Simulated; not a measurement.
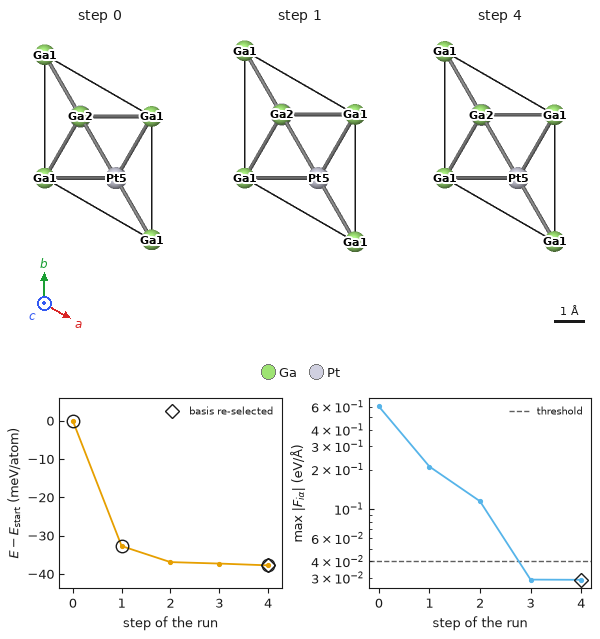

Frames of a relaxation of solid Ga3Pt2 (built on the database_164 type) (coarse preliminary run), marked on the history of the run. The picture is a ball-and-stick view of the cell of the calculation, seen along the c axis.

Case: structure reported for this formula (P-3m1, No. 164).

The calculation used DFT PBE, scalar-relativistic, plane waves, PAW.

The input:
```yaml
crystal:
  lattice:
    - [4.2200012107, 0.0, 0.0]
    - [-2.1100006054, 3.6546282525, 0.0]
    - [0.0, 0.0, 5.17]
  atoms:
    - { symbol: Ga, position: [0.0, 0.0, 0.0] }
    - { symbol: Ga, position: [0.3333333333, 0.6666666667, 0.633] }
    - { symbol: Ga, position: [0.6666666667, 0.3333333333, 0.367] }
    - { symbol: Pt, position: [0.3333333333, 0.6666666667, 0.16] }
    - { symbol: Pt, position: [0.6666666667, 0.3333333333, 0.84] }
basis:
  ecutwfc: 420
kpoints:
  mp_grid: { grid: [6, 6, 4] }
hamiltonian:
  xc: pbe
scf:
  occupations: { method: gaussian, width: 0.1 }
  lower_state_search: "off"
output:
  forces: true
  stress: true
  eigenvalues: true
relax:
  adjacent_minimum: "off"
  f_tol: 0.04
  max_steps: 70
  cell: { stress_tol: 0.4 }
```

Run as
```bash
dft run input.yaml --threads 1 --pin off --max-ram 2560MiB --backend cpu --events-out ev --progress --plain --runs-dir out
```

**Describe the path.**

The largest moves relative to the cell, 0.059 Å, are those of Ga2 and Ga3. Ga3 goes along −c. Largest moves by element: Ga 0.059 Å, Pt 0.011 Å. The drawn cell changes as follows: a = b 4.220 → 4.333 Å (+2.7 %), c 5.170 → 5.228 Å (+1.1 %); the volume changes by +6.6 %. Among the contacts that change: Ga2–Ga3 2.798 → 2.921 Å, Ga2–Pt4 2.445 → 2.521 Å, Ga1–Pt4 2.573 → 2.642 Å, Ga2–Pt5 2.661 → 2.699 Å. The space group stays P-3m1 (No. 164). The energy falls by 37.7 meV per atom in 3 accepted moves (4 points after the start). The largest force component goes from 0.6 to 0.029 eV/Å. Pressure: 10.06 GPa at the start and 0.12 GPa at the end. At 1 point the geometry stayed and the basis and grid were re-selected for the new cell (energy shift of 0.5 meV per atom at most each time). Cost: 23 s on 1 thread of Intel(R) Xeon(R) 6975P-C (Granite Rapids) (shared host), peak memory 0.43 GiB. Energy changes below include the shifts from bases selected anew. From step 0 to 1: Ga atoms move most (0.05 Å), volume +9.0 %, energy −32.7 meV per atom. From step 1 to 4: volume −2.2 %, energy −5.0 meV per atom.
